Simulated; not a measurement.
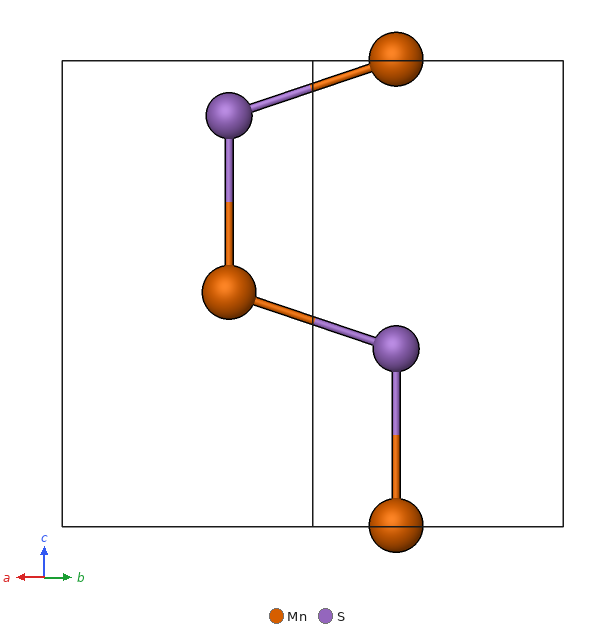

Ball-and-stick drawing of the structure, looking along [110]. The edges of the conventional unit cell are marked.

Size of the cell: a = 4.01 Å, b = 4.01 Å, c = 6.46 Å, α = 90.00°, β = 90.00°, γ = 120.00°.

Sticks mark Mn–S up to 3.08 Å (cut-off distances).

Q: Count the atoms and give the formula.

A: MnS. The cell holds 2 Mn, 2 S, counting shared atoms by their share.

Q: What kind of network do the bonds form?

A: The bonds build a three-dimensional framework.

Provenance: a structure as deposited in the Crystallography Open Database. The geometry was optimised with DFT r2SCAN, scalar-relativistic, plane waves, PAW.

Cost: a run of the r2SCAN cell relaxation behind this needed 12 min (wall time) on one thread of Intel Xeon at 2.5 GHz (Skylake/Cascade Lake). Shared host; development build.
